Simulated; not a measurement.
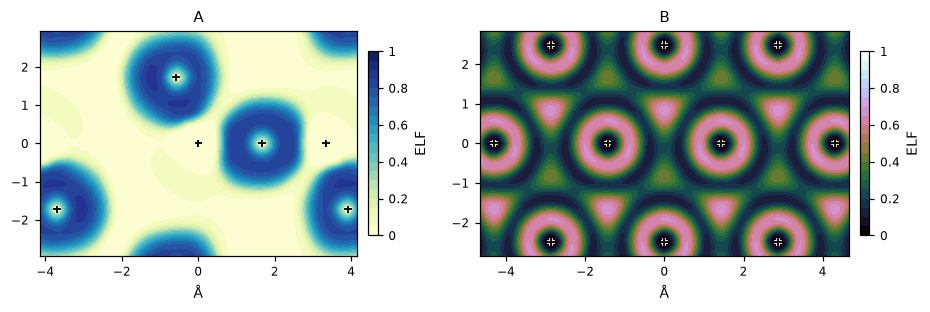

The ELF of 2 systems, each on a plane through atoms (crosses mark nuclei in the plane).

The calculation used DFT r2SCAN, scalar-relativistic, plane waves, PAW.

System 1: Ti, the (001) plane of the conventional cell. Space group P-3m1; not relaxed (largest force 0.4 eV/Å); computed without spin polarisation.

System 2: Al2O3, the (110) plane of the conventional cell. Space group P-3m1; a cell that goes back to a database of computed crystals (as listed there, or changed since), not necessarily the ambient phase.

```
Al O
1.0
     2.98587    0.00000    0.00000
    -1.49293    2.58584    0.00000
     0.00000    0.00000    7.60020
Al O
2 3
Direct
  0.00000 0.00000 0.28091
  0.00000 0.00000 0.71909
  0.33333 0.66667 0.20452
  0.66667 0.33333 0.79548
  0.00000 0.00000 0.50000
```

Which map belongs to which system?

Panel A is system 2, Al2O3: the plane holds Al and O. Al–O (1.67 Å): the ELF peaks at about 0.85 in the valence shell of O, 0.7 Å from its nucleus, and is about 0.80 at the midpoint. Panel B is system 1, Ti: the plane holds Ti. Ti–Ti (2.87 Å): the ELF is about 0.25 at the midpoint; no localised pair shows between them.

Wall-clock times: r2SCAN cell relaxation (5 atoms), 49 s on one thread; r2SCAN single point (6 atoms), 54 s on 2 threads. They ran on Arm Neoverse V2. The times give a sense of scale, and aren't a controlled comparison. The hosts were shared with other jobs. The program was a development build.
